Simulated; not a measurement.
Consider this structure.

```yaml
crystal:
  lattice:
    - [3.81555, 0.00000, 0.00000]
    - [0.00000, 3.81555, 0.00000]
    - [0.00000, 0.00000, 17.85799]
  atoms:
    - { symbol: Ti, position: [0.00000, 0.00000, 0.89813] }
    - { symbol: Ti, position: [0.50000, 0.50000, 0.65863] }
    - { symbol: Ti, position: [0.00000, 0.00000, 0.41913] }
    - { symbol: Ti, position: [0.50000, 0.50000, 0.17963] }
    - { symbol: Al, position: [0.00000, 0.00000, 0.17963] }
    - { symbol: Al, position: [0.50000, 0.50000, 0.89813] }
    - { symbol: Al, position: [0.00000, 0.00000, 0.65863] }
    - { symbol: Al, position: [0.50000, 0.50000, 0.41913] }
    - { symbol: Al, position: [0.50000, 0.00000, 0.29938] }
    - { symbol: Al, position: [0.00000, 0.50000, 0.05988] }
    - { symbol: Al, position: [0.50000, 0.00000, 0.77838] }
    - { symbol: Al, position: [0.00000, 0.50000, 0.53888] }
    - { symbol: Al, position: [0.00000, 0.50000, 0.29938] }
    - { symbol: Al, position: [0.50000, 0.00000, 0.05988] }
    - { symbol: Al, position: [0.00000, 0.50000, 0.77838] }
    - { symbol: Al, position: [0.50000, 0.00000, 0.53888] }
```

Work out the structure from the coordinates.

Answer. Formula: TiAl3. Symmetry: P4mm (No. 99), primitive tetragonal lattice. The cell comprises 4 formula units: 4 Ti, 12 Al. The contacts within bonding distance build TiAl3 layers parallel to (001).

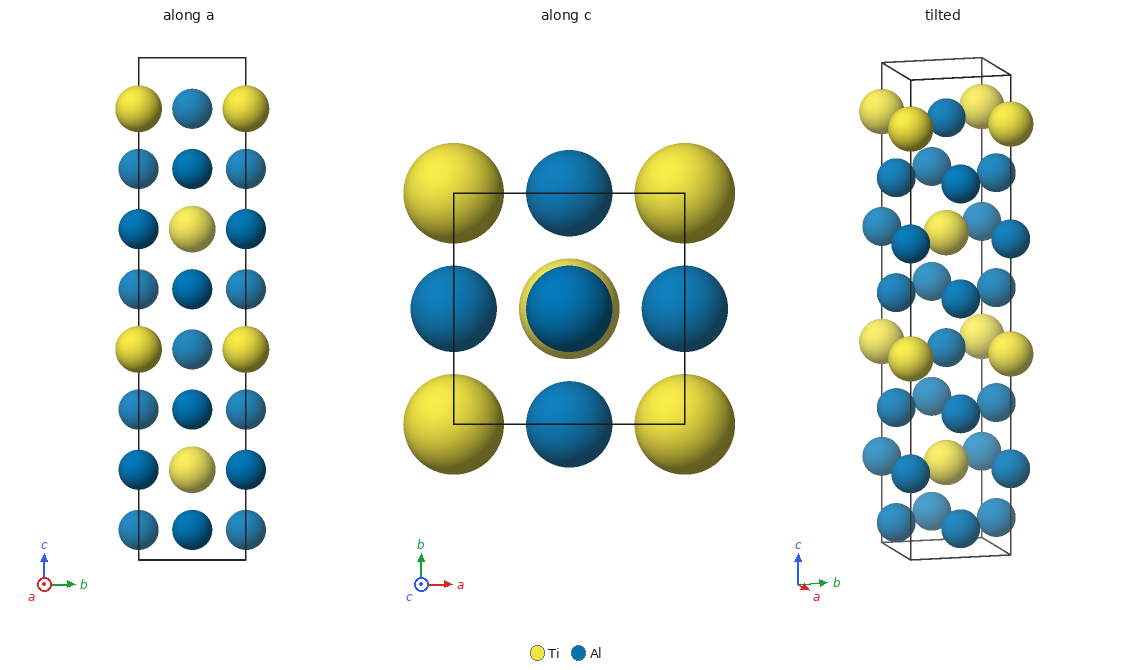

Crystal structure, spheres-only style, seen along the a axis, along the c axis and slightly off an axis. The conventional unit cell is drawn as a box. Colours: titanium yellow, aluminium blue.

The model was built from a structure listed in the Materials Project. The crystal was then opened or pressed together across a cut. It was run through an electronic-structure code as a DFT input.

At this level of theory the run's own cell isn't at rest (forces up to 1.4 eV/Å), so its distances can differ from those at equilibrium, the more so the softer the solid.

Time and hardware: the PBEsol single point behind this (16 atoms in its input) took 13 s on 2 threads of AMD EPYC 9R45 (Zen 5), with a peak memory of 0.94 GiB. Launch command: `dft run input.yaml --threads 2 --pin off --max-ram 5120MiB --backend cpu --events-out ev --progress --plain --runs-dir out`. The host was shared, and the program was a development build.
